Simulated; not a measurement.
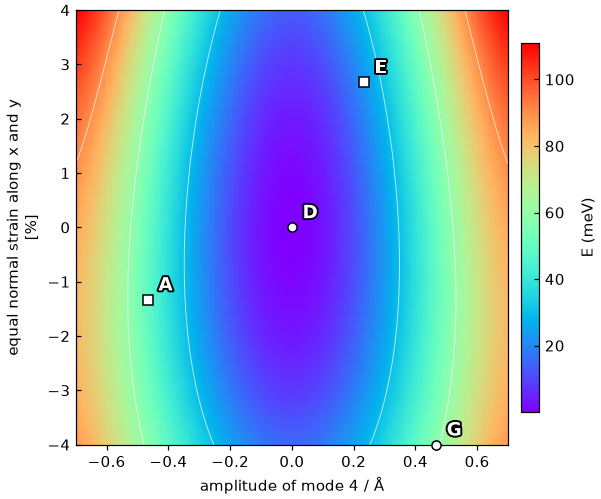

Na (P6_3/mmc, No. 194; 2 atoms in the cell). The energy is mapped over a normal mode and a strain (zone-centre modes of the 2-atom cell of this scan) (x along [1 0 0], y along [1 2 0], z along [0 0 1] of the conventional cell). First axis: amplitude of mode 4 (58 cm⁻¹), largest displacement in the unstrained cell. Second axis: equal normal strain along x and y. Nothing is relaxed (the pattern is fixed in fractional coordinates). The grid has 7 × 7 points; 28 points were computed and 21 follow by symmetry. Points are written as (first, second). All energies are given in meV per cell relative to the lowest grid point. These are results of DFT LDA, scalar-relativistic, plane waves, PAW, not measurements. Settings: cutoff 520 eV, k-mesh 15×15×8 in the order of the run's cell vectors, gaussian smearing 0.15 eV, no spin polarisation.

Drawn: a smooth colour map with a few white contour lines, lettered points. Between grid points the surface is interpolated.

> Is A the lowest point of the computed grid?

No. A lies 49 meV above the lowest grid point, which is at (0.000 Å, 0.00 %).

> What kind of point is each of A, D, E: minimum, saddle, maximum or slope?

A: on a slope; D: minimum; E: on a slope. (In these two coordinates alone; a stationary point may lie a little off the grid point.)

> Rank the lettered points by energy, lowest first.

D (0 meV), E (22 meV), A (49 meV), G (58 meV).

The run behind this (2 atoms in its input) took 18 min of wall time on one thread of Arm Neoverse N1. Launch command: `dft run input.yaml --threads 1 --pin off --max-ram 2048MiB --backend cpu --events-out ev --progress --plain --runs-dir out`. The host was shared, so the time is rough. The program was a development build.
